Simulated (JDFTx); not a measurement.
**Electronic-structure run, with input and output: BeTe**

- system: BeTe (F-43m, 2 atoms in the cell)
- method: Kohn-Sham DFT of a periodic cell, r2SCAN, SG15-PBE-1.2, no spin polarisation (JDFTx 1.7.0 (patched build))

The structure derives from an entry of the Crystallography Open Database.

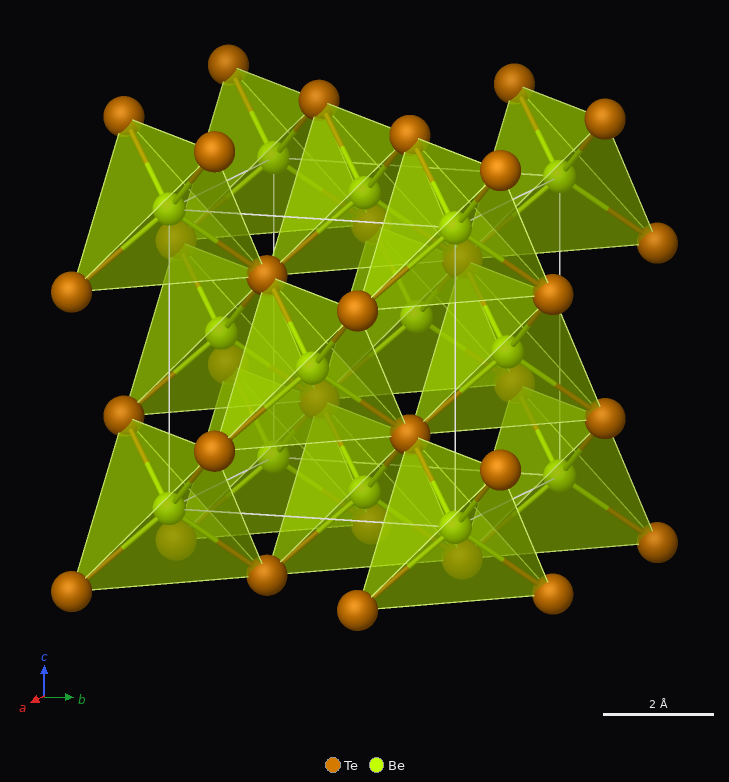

Figure 1. The structure (polyhedral view of the cell 4 times as large as that of the calculation, set on its symmetry axes, seen slightly off an axis; polyhedra are completed across the faces of the cell). An atom can appear more than once, as a periodic image.

## The input
```
include BeTe.lattice
coords-type Lattice
include BeTe.ionpos

ion-species pseudo/Te.upf
ion-species pseudo/Be.upf
elec-cutoff 40 320
elec-ex-corr mgga-x-r2scan mgga-c-r2scan
elec-smearing Fermi 0.0018374661
elec-n-bands 16
electronic-minimize nIterations 30 energyDiffThreshold 1e-06
davidson-band-ratio 1.3
forces-output-coords Cartesian
include path.kpoints
symmetries none
fix-electron-density run.$VAR

dump-name bands.$VAR
dump End Ecomponents EigStats BandEigs Kpoints Forces
```

## File BeTe.lattice
```
lattice \
    0.0000000000     5.2345413652     5.2345413652 \
    5.2345413652     0.0000000000     5.2345413652 \
    5.2345413652     5.2345413652     0.0000000000
```

## File BeTe.ionpos
```
ion Te     0.7500000000     0.7500000000     0.7500000000 1
ion Be     0.0000000000     0.0000000000     0.0000000000 1
```

## File path.kpoints
```
kpoint +0.0000000000 +0.0000000000 +0.0000000000 0.020000000000
kpoint +0.0714285714 +0.0000000000 +0.0714285714 0.020000000000
kpoint +0.1428571429 +0.0000000000 +0.1428571429 0.020000000000
kpoint +0.2142857143 +0.0000000000 +0.2142857143 0.020000000000
kpoint +0.2857142857 +0.0000000000 +0.2857142857 0.020000000000
kpoint +0.3571428571 +0.0000000000 +0.3571428571 0.020000000000
kpoint +0.4285714286 +0.0000000000 +0.4285714286 0.020000000000
kpoint +0.5000000000 +0.0000000000 +0.5000000000 0.020000000000
kpoint +0.5000000000 +0.0833333333 +0.5833333333 0.020000000000
kpoint +0.5000000000 +0.1666666667 +0.6666666667 0.020000000000
kpoint +0.5000000000 +0.2500000000 +0.7500000000 0.020000000000
kpoint +0.4375000000 +0.3125000000 +0.7500000000 0.020000000000
kpoint +0.3750000000 +0.3750000000 +0.7500000000 0.020000000000
kpoint +0.3281250000 +0.3281250000 +0.6562500000 0.020000000000
kpoint +0.2812500000 +0.2812500000 +0.5625000000 0.020000000000
kpoint +0.2343750000 +0.2343750000 +0.4687500000 0.020000000000
kpoint +0.1875000000 +0.1875000000 +0.3750000000 0.020000000000
kpoint +0.1406250000 +0.1406250000 +0.2812500000 0.020000000000
kpoint +0.0937500000 +0.0937500000 +0.1875000000 0.020000000000
kpoint +0.0468750000 +0.0468750000 +0.0937500000 0.020000000000
kpoint +0.0000000000 +0.0000000000 +0.0000000000 0.020000000000
kpoint +0.0833333333 +0.0833333333 +0.0833333333 0.020000000000
kpoint +0.1666666667 +0.1666666667 +0.1666666667 0.020000000000
kpoint +0.2500000000 +0.2500000000 +0.2500000000 0.020000000000
kpoint +0.3333333333 +0.3333333333 +0.3333333333 0.020000000000
kpoint +0.4166666667 +0.4166666667 +0.4166666667 0.020000000000
kpoint +0.5000000000 +0.5000000000 +0.5000000000 0.020000000000
kpoint +0.5250000000 +0.4500000000 +0.5250000000 0.020000000000
kpoint +0.5500000000 +0.4000000000 +0.5500000000 0.020000000000
kpoint +0.5750000000 +0.3500000000 +0.5750000000 0.020000000000
kpoint +0.6000000000 +0.3000000000 +0.6000000000 0.020000000000
kpoint +0.6250000000 +0.2500000000 +0.6250000000 0.020000000000
kpoint +0.5625000000 +0.2500000000 +0.6875000000 0.020000000000
kpoint +0.5000000000 +0.2500000000 +0.7500000000 0.020000000000
kpoint +0.5000000000 +0.2916666667 +0.7083333333 0.020000000000
kpoint +0.5000000000 +0.3333333333 +0.6666666667 0.020000000000
kpoint +0.5000000000 +0.3750000000 +0.6250000000 0.020000000000
kpoint +0.5000000000 +0.4166666667 +0.5833333333 0.020000000000
kpoint +0.5000000000 +0.4583333333 +0.5416666667 0.020000000000
kpoint +0.5000000000 +0.5000000000 +0.5000000000 0.020000000000
kpoint +0.4791666667 +0.4791666667 +0.5416666667 0.020000000000
kpoint +0.4583333333 +0.4583333333 +0.5833333333 0.020000000000
kpoint +0.4375000000 +0.4375000000 +0.6250000000 0.020000000000
kpoint +0.4166666667 +0.4166666667 +0.6666666667 0.020000000000
kpoint +0.3958333333 +0.3958333333 +0.7083333333 0.020000000000
kpoint +0.3750000000 +0.3750000000 +0.7500000000 0.020000000000
kpoint +0.6250000000 +0.2500000000 +0.6250000000 0.020000000000
kpoint +0.5833333333 +0.1666666667 +0.5833333333 0.020000000000
kpoint +0.5416666667 +0.0833333333 +0.5416666667 0.020000000000
kpoint +0.5000000000 +0.0000000000 +0.5000000000 0.020000000000
```

Command:
```bash
jdftx -c 1 -i bands.in -o bands.out
```

## What the program printed
```
*************** JDFTx 1.7.0 (patched build) ***************

Input parsed successfully to the following command list (including defaults):
[... the input with its defaults ...]

---------- Initializing the Grid ----------
R =
[            0      5.23454      5.23454  ]
[      5.23454            0      5.23454  ]
[      5.23454      5.23454            0  ]
unit cell volume = 286.857
G =
[  -0.600166   0.600166   0.600166  ]
[   0.600166  -0.600166   0.600166  ]
[   0.600166   0.600166  -0.600166  ]
Minimum fftbox size, Smin = [  60  60  60  ]
Chosen fftbox size, S = [  60  60  60  ]

---------- Initializing tighter grid for wavefunction operations ----------
R =
[            0      5.23454      5.23454  ]
[      5.23454            0      5.23454  ]
[      5.23454      5.23454            0  ]
unit cell volume = 286.857
G =
[  -0.600166   0.600166   0.600166  ]
[   0.600166  -0.600166   0.600166  ]
[   0.600166   0.600166  -0.600166  ]
Minimum fftbox size, Smin = [  44  44  44  ]
Chosen fftbox size, S = [  48  48  48  ]

---------- Exchange Correlation functional ----------
Initialized LibXC exchange functional 'Re-regularized SCAN exchange by Furness et al'
Initialized LibXC correlation functional 'Re-regularized SCAN correlation by Furness et al'

---------- Setting up pseudopotentials ----------
Width of ionic core gaussian charges (only for fluid interactions / plotting) set to 0

Reading pseudopotential file 'pseudo/Te.upf':
  'Te' pseudopotential, 'PBE' functional
  Generated using ONCVPSP code by D. R. Hamann
  16 valence electrons, 0 orbitals, 6 projectors, 602 radial grid points, with lMax = 2
  Core radius for overlap checks: 2.40 bohrs.

Reading pseudopotential file 'pseudo/Be.upf':
  'Be' pseudopotential, 'PBE' functional
  Generated using ONCVPSP code by D. R. Hamann
  4 valence electrons, 0 orbitals, 4 projectors, 602 radial grid points, with lMax = 1
  Core radius for overlap checks: 1.95 bohrs.

Initialized 2 species with 2 total atoms.

Folded 50 k-points by 1x1x1 to 50 k-points.

---------- Setting up k-points, bands, fillings ----------
No reducable k-points.
Computing the number of bands and number of electrons
Calculating initial fillings.
nElectrons:  20.000000   nBands: 16   nStates: 50

----- Setting up reduced wavefunction bases (one per k-point) -----
average nbasis = 3464.840 , ideal nbasis = 3466.170

---------- Setting up ewald sum ----------
Optimum gaussian width for ewald sums = 2.377438 bohr.
Real space sum over 1331 unit cells with max indices [  5  5  5  ]
Reciprocal space sum over 2197 terms with max indices [  6  6  6  ]

---------- Allocating electronic variables ----------
Reading n from file 'run.n' ... done
Reading tau from file 'run.tau' ... done
Initializing wave functions:  (No orbitals for LCAO)  bandwidth-limited random numbers

----------- Band structure minimization -------------
Minimization will be done independently for each quantum number.

---- Minimization of quantum number:     0  [ +0.0000000 +0.0000000 +0.0000000 ]  0.040000000 ----
BandDavidson: Iter:   0  Eband: +0.356737412816399
BandDavidson: Iter:   1  Eband: +0.140535399064607  dEband: -2.162020e-01
BandDavidson: Iter:   2  Eband: -0.072193684966781  dEband: -2.127291e-01
BandDavidson: Iter:   3  Eband: -0.147863424148304  dEband: -7.566974e-02
[... 715 lines of inner loops ...]
BandDavidson: Iter:  10  Eband: -0.159848969432386  dEband: -1.255304e-06
BandDavidson: Iter:  11  Eband: -0.159849276456232  dEband: -3.070238e-07
BandDavidson: Converged (dEband<1.000000e-06)
	FillingsUpdate:  mu: +0.363660807  nElectrons: 20.000000

Dumping 'bands.eigStats' ...
	eMin: -3.428219 at state 18 ( [ +0.093750 +0.093750 +0.187500 ] spin 0 )
	HOMO: +0.319209 at state 20 ( [ +0.000000 +0.000000 +0.000000 ] spin 0 )
	mu  : +0.363661
	LUMO: +0.406026 at state 7 ( [ +0.500000 +0.000000 +0.500000 ] spin 0 )
	eMax: +0.857079 at state 7 ( [ +0.500000 +0.000000 +0.500000 ] spin 0 )
	HOMO-LUMO gap: +0.086817
	Optical gap  : +0.153973 at state 20 ( [ +0.000000 +0.000000 +0.000000 ] spin 0 )
Done!
```

## Summary

```tsv
quantity	value
outcome	converged
space group (tolerance 0.01 Å)	F-43m (216)
electrons treated	20
gap on the band path	2.36 eV
hardware	1 thread of Arm Neoverse V1, 24 GiB of memory available, shared host
wall time	3.2 min
peak memory	0.11 GiB
```

## Notes

Points of doubt noted for this run: coarse mesh; metagga forces on grid. The k-point mesh may be coarse for a cell of this size, so the results may not be converged.
